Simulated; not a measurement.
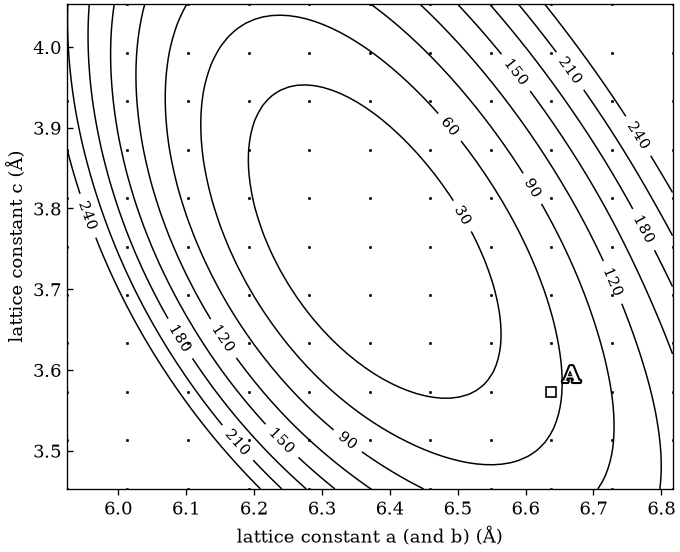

ZrPRu (P-62m, No. 189; 9 atoms in the cell). The energy is mapped over the lattice constants a and c of the conventional cell. Coordinates scanned: (1) lattice constant a (and b); (2) lattice constant c. Nothing is relaxed (fractional coordinates fixed). The grid has 11 × 11 points. Points are written as (first, second). Energies are in meV/atom, from the lowest grid point. Method: DFT LDA, scalar-relativistic, plane waves, PAW. Settings: cutoff 420 eV, k-mesh 9×9×10 in the order of the run's cell vectors, gaussian smearing 0.15 eV, no spin polarisation.

The picture shows contour lines labelled in meV/atom (none above 240), dots at the grid points, the point A. Between grid points the surface is interpolated.

### Which way does the force act at A, and how strong is it?

A, at (6.638 Å, 3.573 Å), is not a stationary point. The computed force is 320 meV/atom for each Å towards smaller values of lattice constant a (and b) and 48 meV/atom for each Å towards larger values of lattice constant c.

The run behind this (9 atoms in its input) took 13 min of wall time on 4 threads of Intel Xeon 6975P-C (Granite Rapids). The command was `dft run input.yaml --threads 4 --pin off --max-ram 8192MiB --backend cpu --events-out ev --progress --plain --runs-dir out`. The host was shared, so the time is rough. The program was a development build.
